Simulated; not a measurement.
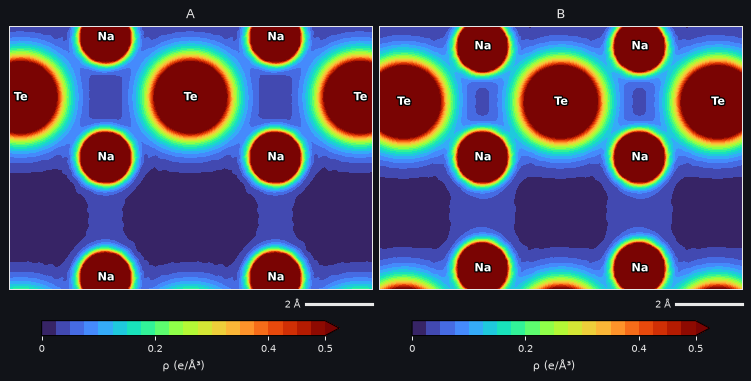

Na2Te. The valence pseudo-density of two cells that differ in size, on the (011̄) plane of each (indices in the axes of the calculation cell), at one length scale and on one colour scale; one has 25.0 and the other 31.7 Å³ an atom.

Space group Fm-3m.

All numbers below come from DFT PBEsol, scalar-relativistic, plane waves, PAW.

The density is the valence pseudo-density of a PAW calculation; it isn't the true density close to the nuclei.

The larger cell:

```xyz
3
Lattice="0.0000 3.6228 3.6228 3.6228 0.0000 3.6228 3.6228 3.6228 0.0000" Properties=species:S:1:pos:R:3 pbc="T T T"
Na    1.8114    1.8114    1.8114
Na    5.4341    5.4341    5.4341
Te    0.0000    0.0000    0.0000
```

The smaller cell: a = 4.736 Å, b = 4.736 Å, c = 4.736 Å, α = 60.00°, β = 60.00°, γ = 60.00°.

Which is the denser cell? Describe the effect of the change.

Answer. Panel B is the smaller cell, by 21 % in volume. From the larger cell to the smaller, Na–Te goes from 3.14 to 2.90 Å, and the density at its midpoint from 0.16 to 0.22 e/Å³; the pressure goes from 0.0 to 8 GPa; the Kohn–Sham gap goes from 2.0 eV to 2.7 eV.

Of two timed runs behind this (inputs of 3 atoms), the shorter took 10 s of wall time and the longer 15 s, on one thread of Arm Neoverse V1 or Intel Xeon Platinum 8259CL (Skylake/Cascade Lake). Among them: PBEsol cell relaxation, 10 s. The hosts were shared, so the times are rough. The program was a development build.
